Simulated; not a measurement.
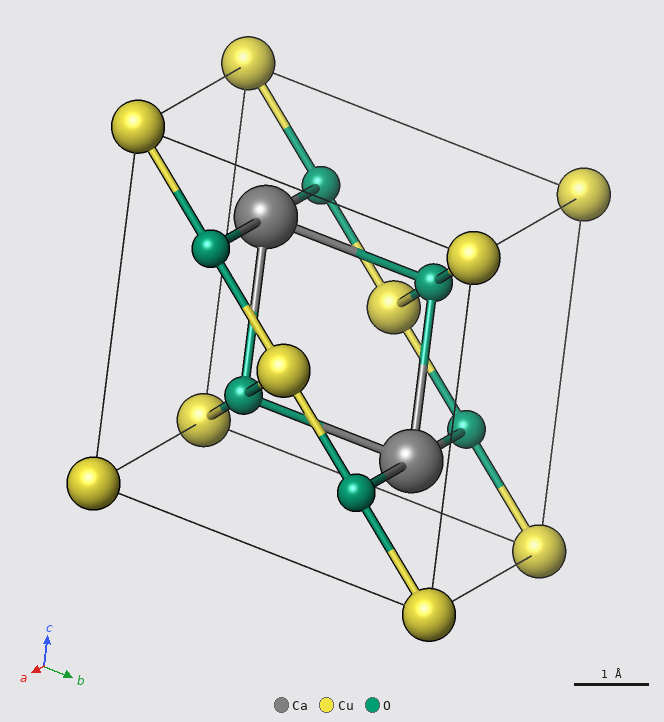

The figure gives a ball-and-stick picture of the atoms, viewed slightly off an axis. One cell (the run's own, in a reduced setting) is outlined, and atoms on its boundary appear in each equivalent place.

```
CELL_PARAMETERS angstrom
3.88292 0.00000 3.19940
0.00000 -3.88292 -3.19940
0.00000 3.88292 -3.19940
ATOMIC_POSITIONS crystal
Ca 0.50000 0.75000 0.25000
Ca 0.50000 0.25000 0.75000
Cu 0.00000 0.00000 0.00000
Cu 0.00000 0.50000 0.50000
O 0.00000 0.75000 0.25000
O 0.00000 0.25000 0.75000
O 0.50000 0.25000 0.25000
O 0.50000 0.75000 0.75000
```

Setup: DFT, PAW plane waves, PBE+U; plane waves up to 420 eV, k-points about 0.30 Å⁻¹ apart, Fermi-Dirac smearing of 0.1 eV, U = 6.09 eV and J = 0.80 eV on Cu d, collinear spins.

What does the calculation find for the magnetism?

Answer. In the lowest state found: antiferromagnetic (within this cell). Site moments: 1 Cu +0.5 μB and 1 Cu −0.5 μB. The net spin moment of the whole cell is 0.0 μB.

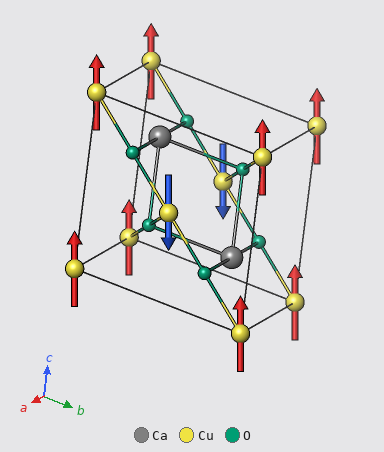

Arrows are the site magnetic moments above 0.25 μB (those induced on non-metal atoms are left out); longer means larger, and red and blue are up and down (without spin-orbit coupling the axis itself is arbitrary).

The picture shows an entry, possibly a prediction, of the Crystallography Open Database, scaled to 98.9 % of the listed volume; the geometry isn't optimised. The program was used for an electronic-structure calculation on it.

Time and hardware: the run behind this (8 atoms in its input) took 3.5 min (wall time) on one thread (processor not recorded). The program was a development build.
